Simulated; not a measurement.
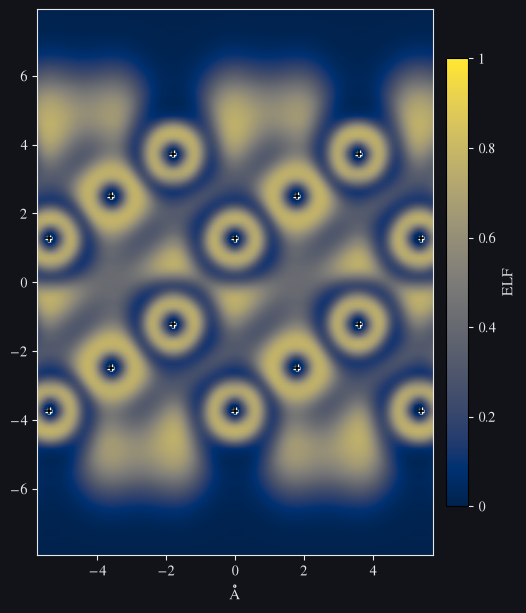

The electron localisation function on a plane through atoms (crosses mark nuclei in the plane).

Computed with DFT PBE, scalar-relativistic, plane waves, PAW.

Candidates:
A. Ta$_{2}$C (slab), a = 3.12 Å, b = 3.12 Å, c = 24.47 Å, α = 90.00°, β = 90.00°, γ = 120.00°. Relaxed with some atoms or directions held in place (force components of up to 0.7 eV/Å remain).
B. ZnS, a = 5.44 Å, b = 3.85 Å, c = 11.55 Å, α = 90.00°, β = 90.00°, γ = 90.00°. Space group F-43m.
C. ZnO, a = 3.28 Å, b = 3.28 Å, c = 5.29 Å, α = 90.00°, β = 90.00°, γ = 120.00°. Space group P6₃mc; a cell that goes back to a database of computed crystals (as listed there, or changed since), not necessarily the ambient phase.

Which candidate gave the map?

Answer. Candidate A: Ta$_{2}$C on the (110) plane of the calculation cell, a cut from vacuum to vacuum, which holds Ta and C. Ta–C (2.17 Å): the ELF peaks at about 0.75 in the valence shell of C, 0.7 Å from its nucleus, and is about 0.25 at the midpoint. Ta–Ta (3.05 Å): the ELF is about 0.25 at the midpoint (no shared electron pair shows on this line).

Wall times: PBE cell relaxation (4 atoms), 13 s on 4 threads of Arm Neoverse V1; PBE single point (12 atoms), 22 s on 2 threads of Arm Neoverse V2; PBE relaxation (6 atoms), 23 s on one thread of Intel Xeon 6975P-C (Granite Rapids). This isn't a like-for-like benchmark. The hosts were shared, so the times are rough. The program was a development build.
